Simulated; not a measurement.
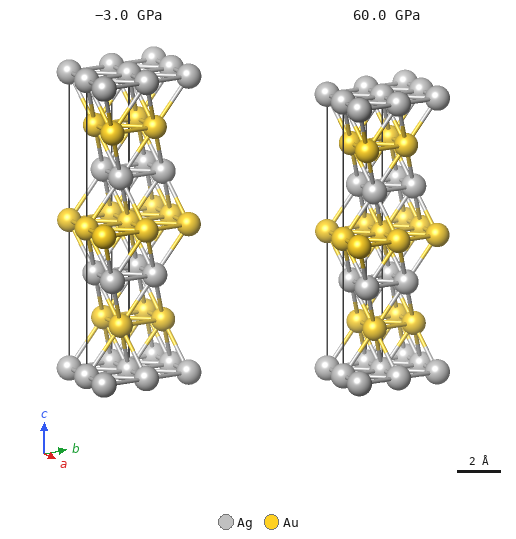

A crystal of AgAu (set up in R-3m), relaxed (cell and atoms) at several target pressures. The picture shows the first and the last member. A ball-and-stick model of the conventional cell (3 times the calculation's cell), repeated 2 × 2 × 1 with one cell outlined, seen slightly off an axis. Lengths and directions refer to the drawn axes.

Computed with an electronic-structure code: DFT PBEsol, scalar-relativistic, plane waves, PAW. (plane-wave cutoff 420 eV; k-point mesh 18 × 18 × 18; occupations gaussian; smearing width 0.1 eV; no spin polarisation; cell and atoms relaxed; force threshold 0.008 eV/Å)

```tsv
pressure (GPa)	volume (Å³/atom)	a (Å)	c (Å)
−3.0	17.178	2.902	14.134
0.0	16.806	2.880	14.034
3.0	16.489	2.862	13.949
8.0	16.026	2.834	13.823
15.0	15.497	2.802	13.675
30.0	?	?	?
60.0	13.487	2.674	13.069
```

Q: Estimate the missing row from the others, and compare with the calculation.

A: Murnaghan's form V = V₀(1 + B′P/B₀)^(−1/B′), with V₀ = 16.806 Å³ from the row at zero pressure, fits the other rows with B₀ = 149 GPa and B′ = 5.05 (largest miss 0.011 Å³). At 30.0 GPa it gives 16.806 × (1 + 5.05 × 30.0/149)^(−1/5.05) = 14.626 Å³ per atom. The calculation gives 14.639 Å³/atom (a = 2.749 Å, c = 13.424 Å). The estimate is 0.013 Å³/atom too low. From the first member to the last: Au–Au 2.902 → 2.674 Å, Ag–Ag 2.902 → 2.674 Å, Ag–Au 2.891 → 2.670 Å.

The whole series:

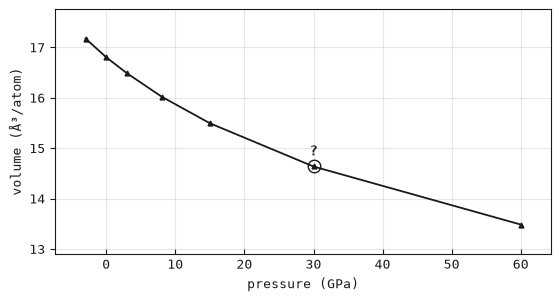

Timing: 7 of the runs behind this (inputs of 2 atoms) needed 67 to 98 s of wall time each (median 73 s), on one thread (processor not recorded). Of these: PBEsol cell relaxation, 98 s. The program was a development build.
